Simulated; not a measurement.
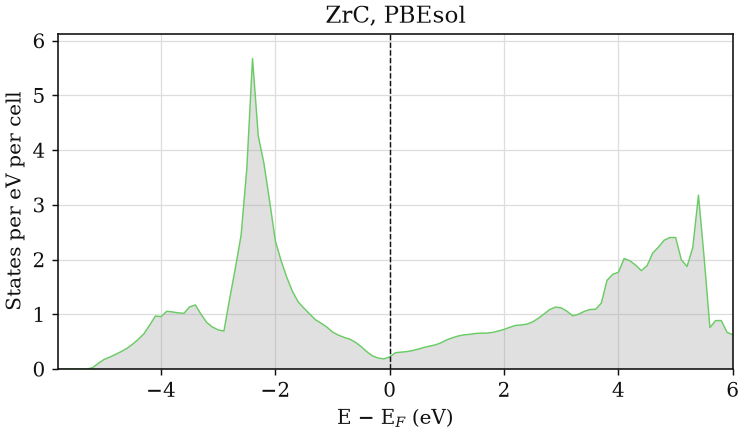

Density of states. Energies are counted from the Fermi level.

The material is rocksalt ZrC, space group Fm-3m (No. 225), 2 atoms in the primitive cell; cubic a = 4.730 Å.

Method: PBEsol, built-in PAW, no spin polarisation, no spin-orbit coupling, 8×8×8 k mesh in the self-consistent step, 420 eV cutoff, Fermi-Dirac smearing of 0.05 eV.

Q: What is the density of states at the Fermi level?

A: It is a metal. The density of states at the Fermi level is about 0.24 per eV and cell (mean within 0.25 eV), or 0.12 per atom.

The density of states comes from the program's own step for it, whose mesh and broadening can differ from those of the self-consistent step. The PAW data sets were made with another functional. The k mesh is thin for a metal, so its Fermi level is uncertain. The cell is at −9 GPa in this functional. The k mesh is thin for a density of states, so fine features aren't converged.

Time and hardware: the run behind this (2 atoms in its input) took 0.78 s of wall time on 2 threads of Arm Neoverse V2, with a peak memory of 0.2 GiB. The host was shared, and the program was a development build.
